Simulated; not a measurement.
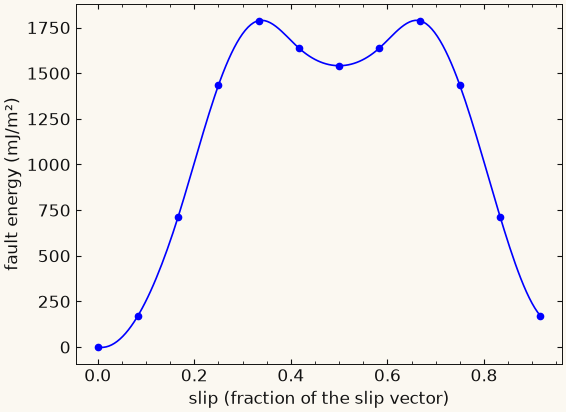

The picture above shows the fault energy against slip for Ge, space group P6_3/mmc (No. 194).

The given structure:
```xyz
8
Lattice="-4.0035 0.0000 0.0000 -2.0017 -3.4671 0.0000 0.0000 0.0000 13.1527" Properties=species:S:1:pos:R:3 pbc="T T T"
Ge   -2.0017   -3.4671    2.0628
Ge    0.0000    0.0000    4.5135
Ge    0.0000    0.0000    8.6391
Ge   -2.0017   -3.4671   11.0898
Ge   -2.0017   -1.1557    1.2379
Ge   -4.0035   -2.3114    5.3384
Ge   -4.0035   -2.3114    7.8142
Ge   -2.0017   -1.1557   11.9148
```

Computed with an electronic-structure code: rigid slide of a crystal across a plane by tilting cell vector c, one fault a cell, unrelaxed, by plane-wave density functional theory with PAW datasets, free energies less that of the undisturbed cell; scalar-relativistic. Level: r2SCAN, no spin polarisation.

wave cutoff 500 eV; k mesh 10×10×3; occupations Gaussian; smearing width 0.03 eV; k shift (0, 0, 0) (mesh steps); start relaxed; height of the cut 0 (fraction of cell vector c); slip vector (1, 1) (multiples of cell vectors a and b).

The points at slip 0.5833, 0.6667, 0.75, 0.8333 and 0.9167 follow from computed ones by symmetry.

From this curve and the settings, what does the calculation give for the shear traction and gap on the k mesh at the same points?

The shear traction goes from 0.00 GPa at slip 0.0000 to −6.16 GPa at 0.9167, not monotonically, with a high of 11.99 GPa at 0.1667 and a low of −11.99 GPa at 0.8333. The gap on the k mesh is closed at 9 of the 12 points and is largest, 0.273 eV, at 0.0000.

```tsv
slip (fraction of the slip vector)	shear traction (GPa)	gap on the k mesh (eV)
0.0000	0.00	0.273
0.0833	6.16	0.024
0.1667	11.99	0.000
0.2500	11.17	0.000
0.3333	-0.09	0.000
0.4167	-3.01	0.000
0.5000	-0.02	0.000
0.5833	3.01	0.000
0.6667	0.09	0.000
0.7500	-11.17	0.000
0.8333	-11.99	0.000
0.9167	-6.16	0.024
```

Limits of the calculation: narrow smearing for a metal; odd k mesh can miss points on the zone edge.

Cost: 7 of the runs behind this (r2SCAN single point; inputs of 8 atoms) needed 18 to 92 s of wall time each (median 72 s), on 2 threads of virtual AMD Turin (Zen 5). Launch command: `dft run input.yaml --threads 2 --pin off --max-ram 5120MiB --backend cpu --events-out ev --progress --plain --runs-dir out`. The hosts were shared, so the times are rough. The program was a development build.
